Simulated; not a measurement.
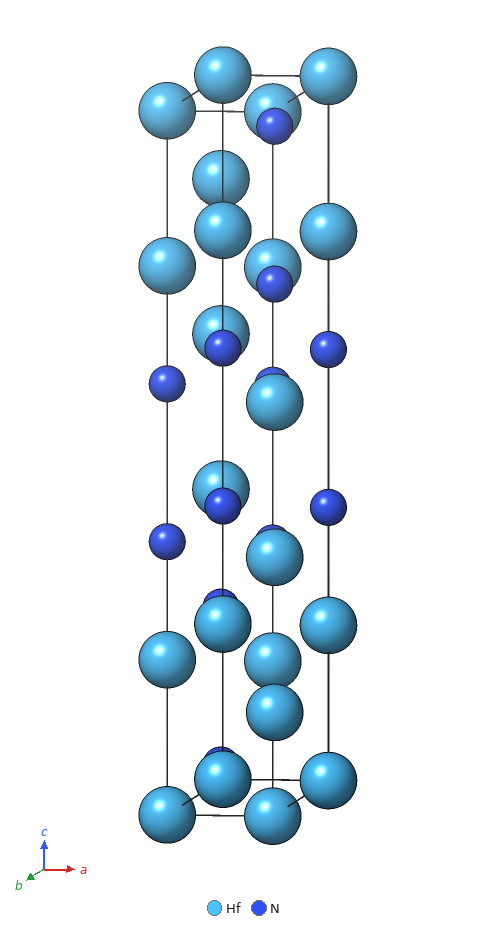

The crystal in a spheres-only representation, seen from a general direction. Atoms at the boundary of the conventional unit cell (the box) are drawn once for each face, edge or corner they touch.

Hf₃N₂, space group R-3m (No. 166), a = 3.21 Å, b = 3.21 Å, c = 23.31 Å, α = 90.00°, β = 90.00°, γ = 120.00°.

Computational set-up: DFT r2SCAN, scalar-relativistic, plane waves, PAW, plane-wave cutoff 500 eV, k-points about 0.19 Å⁻¹ apart, Gaussian smearing of 0.1 eV, no spin polarisation.

Is the electronic structure metallic or gapped?

No gap: in this calculation bands cross the Fermi level.

What is the pressure at this volume?

The computed pressure is 0.0 GPa, close to zero.

The model was built from a structure listed in the Materials Project. Earlier steps of the study may have refined or changed the cell and positions. The program was used for an electronic-structure calculation on it.

Cost: a run of the r2SCAN single point behind this (5 atoms in its input) needed 5.6 min of wall time on one thread of Arm Neoverse V1, with a peak memory of 1.7 GiB. The host was shared with other jobs. The program was a development build.
